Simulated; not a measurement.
Mo2N

The calculation's input:

```
crystal:
  lattice:
    - [-2.1, 2.1, 4.0]
    - [2.1, -2.1, 4.0]
    - [2.1, 2.1, -4.0]
  atoms:
    - { symbol: Mo, position: [0.743751, 0.756138, 0.013298] }
    - { symbol: Mo, position: [0.4902, 0.986579, 0.497961] }
    - { symbol: Mo, position: [0.024282, 0.513162, 0.511499] }
    - { symbol: Mo, position: [0.265166, 0.252463, 0.008064] }
    - { symbol: "N", position: [0.737452, 0.238272, 0.47693] }
    - { symbol: "N", position: [0.005893, -0.011748, -0.004342] }
hamiltonian:
  xc: pbe
  pseudopotentials: { kind: paw }
kpoints:
  mp_grid: { grid: [9, 9, 9] }
scf:
  occupations: { method: fermi_dirac, width: 0.05 }
output:
  forces: true
  stress: true
  eigenvalues: true
  write_density: true
  write_potential: true
  elf: true
  volumetric_format: npy
```

Launched as:

```sh
dft run input.yaml --threads 2 --pin off --max-ram 5632MiB --backend cpu --events-out ev --progress --plain --runs-dir out
```

Below, planes, directions and counts refer to the conventional cell (a = 4.20 Å, b = 4.20 Å, c = 4.98 Å, α = 114.93°, β = 114.93°, γ = 90.00°).

Space group P1; changed on purpose from its base cell (atoms moved at random by about 0.05 A); not relaxed (largest force 1.6 eV/Å); computed pressure about 12 GPa in this cell.

Computed with Kohn-Sham DFT of a periodic cell, PBE, built-in PAW.

What can the converged valence pseudo-density and electron localisation function tell about the bonding?

Mo–N (2.06 Å): ρ is about 0.77 e/Å³ halfway; the ELF peaks at about 0.80 in the valence shell of N, 0.6 Å from its nucleus, and drops to about 0.20 between the two atoms.
Mo–N (2.13 Å): the density is about 0.64 e/Å³ at the midpoint; the ELF peaks at about 0.80 in the valence shell of N, 0.6 Å from its nucleus, and drops to about 0.15 between the two atoms.

Metal or insulator at this level of theory?

It has no gap at the Fermi level in this calculation; for some compounds with open d or f shells that is a failure of the functional, or of the magnetic order tried, and not a property.

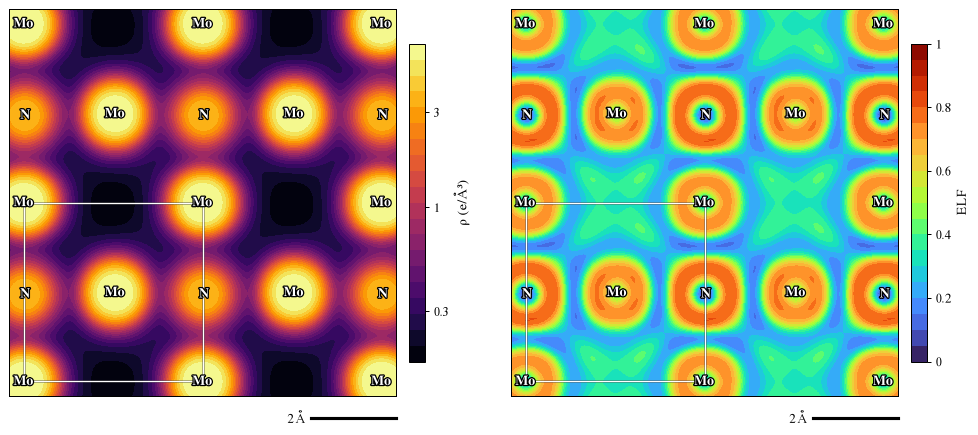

Computed valence pseudo-density and electron localisation function on the (001) plane of the conventional cell, in this order. 

Core electrons are frozen (PAW), and the valence fields are smoothed inside the atomic spheres.

The PBE single point behind this (6 atoms in its input) took 2.2 min (wall time) on 2 threads of AMD EPYC (Zen 3), with a peak memory of 0.93 GiB. The host was shared, and the program was a development build.
